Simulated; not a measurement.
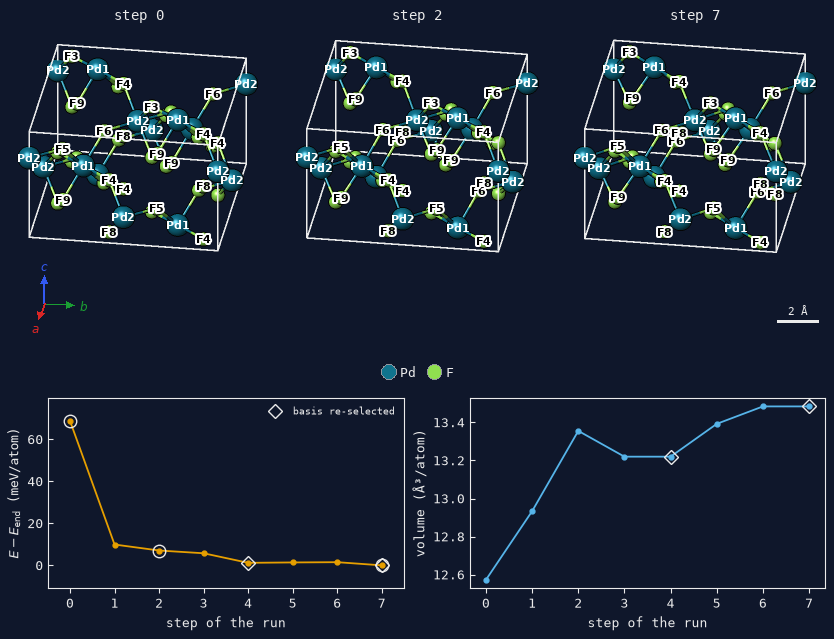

Frames of a relaxation of a crystal of PdF$_{4}$ (built on the database_43 type) (coarse preliminary run), marked on the history of the run. A ball-and-stick model of the conventional cell (4 times the calculation's cell), seen from a free direction. Lengths and directions refer to the drawn axes.

Case: structure reported for this formula (Fdd2, No. 43).

All numbers below come from an electronic-structure code, DFT PBE, scalar-relativistic, plane waves, PAW.

The input:
```yaml
crystal:
  lattice:
    - [0.0, 4.6695, 2.914]
    - [4.62, 0.0, 2.914]
    - [4.62, 4.6695, 0.0]
  atoms:
    - { symbol: Pd, position: [0.495, 0.495, 0.005] }
    - { symbol: Pd, position: [0.245, 0.245, 0.755] }
    - { symbol: F, position: [0.789, 0.211, 0.025] }
    - { symbol: F, position: [0.211, 0.789, 0.975] }
    - { symbol: F, position: [0.225, 0.275, 0.461] }
    - { symbol: F, position: [0.275, 0.225, 0.039] }
    - { symbol: F, position: [0.288, 0.69, 0.528] }
    - { symbol: F, position: [0.69, 0.288, 0.494] }
    - { symbol: F, position: [0.722, 0.756, 0.962] }
    - { symbol: F, position: [0.756, 0.722, 0.56] }
basis:
  ecutwfc: 420
kpoints:
  mp_grid: { grid: [4, 4, 4] }
hamiltonian:
  xc: pbe
scf:
  occupations: { method: gaussian, width: 0.1 }
  lower_state_search: "off"
output:
  forces: true
  stress: true
  eigenvalues: true
relax:
  adjacent_minimum: "off"
  f_tol: 0.04
  max_steps: 70
  cell: { stress_tol: 0.4 }
```

Run as
```bash
dft run input.yaml --threads 1 --pin off --max-ram 2560MiB --backend cpu --events-out ev --progress --plain --runs-dir out
```

What happens along the run?

Answer. The largest moves relative to the cell, 0.13 Å, are those of F3, F4, F5 and F6. F6 goes along [2 1 −1]. Largest moves by element: F 0.13 Å, Pd 0.10 Å. The drawn cell changes as follows: a 9.240 → 9.375 Å (+1.5 %), b 9.339 → 9.481 Å (+1.5 %), c 5.828 → 6.068 Å (+4.1 %); the volume changes by +7.2 %. Near-neighbour distances that change, for instance: Pd1–F10 1.943 → 1.860 Å, Pd1–F3 1.907 → 1.974 Å, Pd1–F5 1.995 → 2.059 Å. Among the angles between lasting bonds that change: F9–Pd1–F10 85.9° → 93.3°, F5–Pd1–F6 88.6° → 82.7°, Pd1–F4–Pd2 134.0° → 130.5°. The space group stays Fdd2 (No. 43). The energy falls by 68.8 meV per atom in 5 accepted moves (7 points after the start). The largest force component goes from 4.4 to 0.0085 eV/Å. Pressure: 2.42 GPa at the start and 0.20 GPa at the end. At 2 points the geometry stayed and the basis and grid were re-selected for the new cell (energy shift of 4.6 meV per atom at most each time). Energy changes below include the shifts from bases selected anew. From step 0 to 2: Pd atoms move most (0.10 Å), volume +6.2 %, energy −61.7 meV per atom. From step 2 to 7: F atoms move most (0.08 Å), volume +1.0 %, energy −7.1 meV per atom.

| step | E − E(0), meV/atom | largest force component, eV/Å | pressure, GPa | volume, Å³/atom | note |
| --- | --- | --- | --- | --- | --- |
| 0 | 0.00 | 4.4073 | 2.42 | 12.573 |  |
| 1 | -58.87 | 1.0894 | 0.62 | 12.933 |  |
| 2 | -61.72 | 0.1843 | 0.16 | 13.356 |  |
| 3 | -63.03 | 0.0154 | 0.10 | 13.220 |  |
| 4 | -67.58 | 0.0157 | 0.75 | 13.220 | same geometry, new basis |
| 5 | -67.40 | 0.0715 | -0.07 | 13.392 |  |
| 6 | -67.28 | 0.0080 | 0.11 | 13.484 |  |
| 7 | -68.78 | 0.0085 | 0.20 | 13.484 | same geometry, new basis |

Cost: the PBE cell relaxation behind this (10 atoms in its input) took 96 s on one thread of Arm Neoverse V1, with a peak memory of 0.4 GiB. The host was shared, so the time is rough. The program was a development build.
